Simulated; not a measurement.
# PdCl2: one candidate structure

Where does PdCl2 go from the start given, structure listed in a database for this formula (P2_1/c, No. 14)?

Computed with an electronic-structure code (DFT PBE, scalar-relativistic, plane waves, PAW, unless a step's input says otherwise).

## 1. The structure to begin with

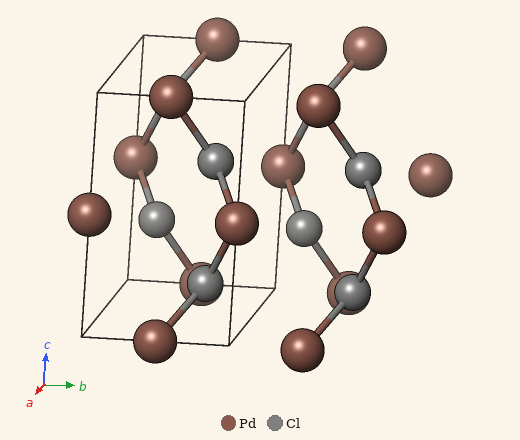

The starting structure, seen slightly off an axis (palladium brown, chlorine grey). 1×2×1 cells are drawn. Atoms on the faces are drawn again on the opposite ones.

Structure file:

```
Pd Cl
1.0
     5.64250    0.00000    0.00000
     0.00000    3.97462    0.00000
    -1.95340    0.00000    6.14747
Pd Cl
2 4
Cartesian
  -0.9767 0.0000 3.0737
  0.0000 1.9873 0.0000
  0.7897 0.9584 1.9207
  3.8761 2.9457 1.1530
  2.8994 3.0162 4.2268
  -0.1870 1.0289 4.9944
```

## 2. Probe: one point at the start

Input file input.yaml:

```yaml
crystal:
  lattice:
    - [5.6424992798, 0.0, 0.0]
    - [0.0, 3.97461697, 0.0]
    - [-1.9533962297, 0.0, 6.1474701371]
  atoms:
    - { symbol: Pd, position: [0.0, 0.0, 0.5] }
    - { symbol: Pd, position: [0.0, 0.5, 0.0] }
    - { symbol: Cl, position: [0.24811479, 0.24112905, 0.31243622] }
    - { symbol: Cl, position: [0.75188521, 0.74112905, 0.18756378] }
    - { symbol: Cl, position: [0.75188521, 0.75887095, 0.68756378] }
    - { symbol: Cl, position: [0.24811479, 0.25887095, 0.81243622] }
basis:
  ecutwfc: 420
kpoints:
  mp_grid: { grid: [4, 4, 4] }
hamiltonian:
  xc: pbe
scf:
  occupations: { method: gaussian, width: 0.1 }
  lower_state_search: "off"
output:
  forces: true
  stress: true
  eigenvalues: true
```

Command:

```console
> dft run input.yaml --threads 1 --pin off --max-ram 2560MiB --backend cpu --events-out ev --progress --plain --runs-dir out
```

Standard output, shortened:

```text
[...]
SCF converged after 7 iterations
Free energy (F): -18266.562302 eV
[...]
E sigma→0 (E₀):  -18266.562302 eV
Fermi energy:    5.974377 eV
[...]
--- Forces (eV/Å), atoms counted from 1 ---
  atom   1  Pd     0.00000000    -0.00000000     0.00000000
  atom   2  Pd     0.00000000     0.00000000    -0.00000000
  atom   3  Cl     0.04465643     0.00212226     0.01878307
  atom   4  Cl    -0.04465643     0.00212226    -0.01878307
  atom   5  Cl    -0.04465643    -0.00212226    -0.01878307
  atom   6  Cl     0.04465643    -0.00212226     0.01878307
[...]
--- Stress (GPa, compression-positive) ---
        1.678616       0.000000      -0.005356
        0.000000       1.834438       0.000000
       -0.005355       0.000000       1.760419
  P = ⅓ Tr σ = 1.7578 GPa (17.578 kbar)
--- Band table (eV; the first three rows and the last of 30) ---
[...]
```

Wall time 15 s (1 thread of Intel Xeon Platinum 8259CL at 2.50GHz (Skylake/Cascade Lake), shared host); peak memory 0.48 GiB.

Read-out: pressure 1.8 GPa, largest force 0.05 eV/Å, gap on this mesh 0.72 eV. By this gap the next run takes a mesh of 6×8×6 and a smearing of 0.02 eV.

(Part 1 of 3 ends here.)
